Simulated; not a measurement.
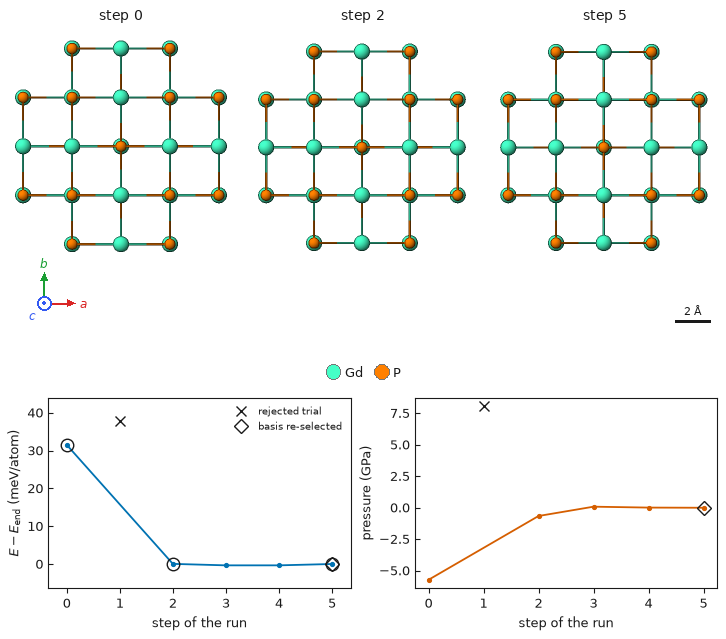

Frames of a relaxation of crystalline GdP (set up in Fm-3m), marked on the history of the run. The picture is a ball-and-stick view of the conventional cell (4 times the calculation's cell), seen along the c axis. Lengths and directions refer to the drawn axes.

The run lets cell and atoms move.

Method: Kohn-Sham DFT of a periodic cell, LDA, built-in PAW.

Input
```yaml
crystal:
  lattice:
    - [0.0, 2.8699375197, 2.8699375197]
    - [2.8699375197, 0.0, 2.8699375197]
    - [2.8699375197, 2.8699375197, 0.0]
  atoms:
    - { symbol: Gd, position: [0.0, 0.0, 0.0], spin: 7.0 }
    - { symbol: P, position: [0.5, 0.5, 0.5] }
hamiltonian:
  xc: lda
  pseudopotentials: { kind: paw }
magnetization:
  spin_polarized: true
kpoints:
  mp_grid: { grid: [8, 8, 8] }
scf:
  occupations: { method: fermi_dirac, width: 0.05 }
output:
  forces: true
  stress: true
  eigenvalues: true
relax:
  f_tol: 0.01
  max_steps: 40
  cell: { stress_tol: 0.05 }
```

Launched with:
```bash
dft run input.yaml --threads 2 --pin off --max-ram 5632MiB --backend cpu --events-out ev --progress --plain --runs-dir out
```

**What happens along the run?**

The atoms keep their places relative to the cell (all moves are under 0.005 Å). Cell: a = b = c 5.740 → 5.603 Å (−2.4 %). Volume −7.0 %. Near-neighbour distances that change, for instance: Gd–P 2.870 → 2.801 Å. The space group stays Fm-3m (No. 225). After 3 accepted moves (5 points after the start) the energy has fallen by 31.5 meV per atom. All forces vanish by symmetry, so only the cell relaxes. Pressure: −5.73 GPa at the start and −0.01 GPa at the end. The line search rejected the trial step at point 1 of the run, counted from 0. At 1 point the geometry stayed and the basis and grid were re-selected for the new cell (energy shift of 0.4 meV per atom at most each time). At step 1 the optimiser overshot: the energy rose above the start, and later steps came back. Cost: 11 s on 2 threads of Intel(R) Xeon(R) Platinum 8259CL CPU @ 2.50GHz (Skylake/Cascade Lake), on a shared host, peak memory 0.42 GiB. Energy changes below include the shifts from bases selected anew. From step 0 to 2: volume −6.3 %, energy −31.5 meV per atom. From step 2 to 5: volume −0.7 %, energy 0.0 meV per atom.

| step | E − E(0), meV/atom | pressure, GPa | volume, Å³/atom | note |
| --- | --- | --- | --- | --- |
| 0 | 0.00 | -5.73 | 23.638 |  |
| 1 | 6.35 | 8.04 | 20.347 | rejected |
| 2 | -31.46 | -0.67 | 22.147 |  |
| 3 | -31.85 | 0.07 | 21.965 |  |
| 4 | -31.85 | 0.00 | 21.982 |  |
| 5 | -31.49 | -0.01 | 21.982 | same geometry, new basis |
